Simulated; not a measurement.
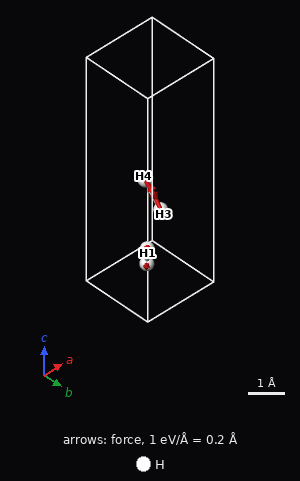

Starting geometry of a crystal of H (set up in P1) with the computed forces as red arrows. The picture is a ball-and-stick view of the cell of the calculation, seen from a free direction.

Case: all atoms moved at random, sigma 0.4 Å for each component; relaxed back.

These are results of DFT PBE, scalar-relativistic, plane waves, PAW, not measurements. Set-up: plane-wave cutoff 420 eV; k-point mesh 8 × 8 × 4; occupations gaussian; smearing width 0.05 eV; no spin polarisation; cell and atoms relaxed; force threshold 0.01 eV/Å; at most 80 steps.

Q: What follows when this structure is relaxed?

A: It isn't relaxed: the largest force vector, on an H atom, is 4.18 eV/Å. The final displacements have little in common with the starting forces (cosine between the two patterns 0.26). The energy falls by 0.710 eV per cell of the calculation in 14 accepted moves (17 points after the start). The largest force component goes from 3.6 to 0.005 eV/Å. The pressure goes from −0.73 to 0.02 GPa. The line search rejected the trial steps at points 7, 9 of the run, counted from 0. The SCF was repeated once at an unchanged geometry on a basis and grid sized afresh for the cell, which shifted the energy by 0.6 meV per cell of the calculation at most. The atom that moves furthest relative to the cell is an H atom (0.89 Å along [0 −1 −2]). The volume changes by +1.0 %, with a 3.358 → 3.414 Å (+1.7 %), b 3.358 → 3.370 Å (+0.4 %), c 6.776 → 6.744 Å (−0.5 %), β 90.0° → 90.3°, γ 116.3° → 116.9°. Among the contacts that change: H–H 0.932 → 0.750 Å, H–H 0.724 → 0.751 Å. The space group stays P1 (No. 1). The run took 55 s on 1 thread of Intel(R) Xeon(R) 6975P-C (Granite Rapids) (shared host), peak memory 0.44 GiB.
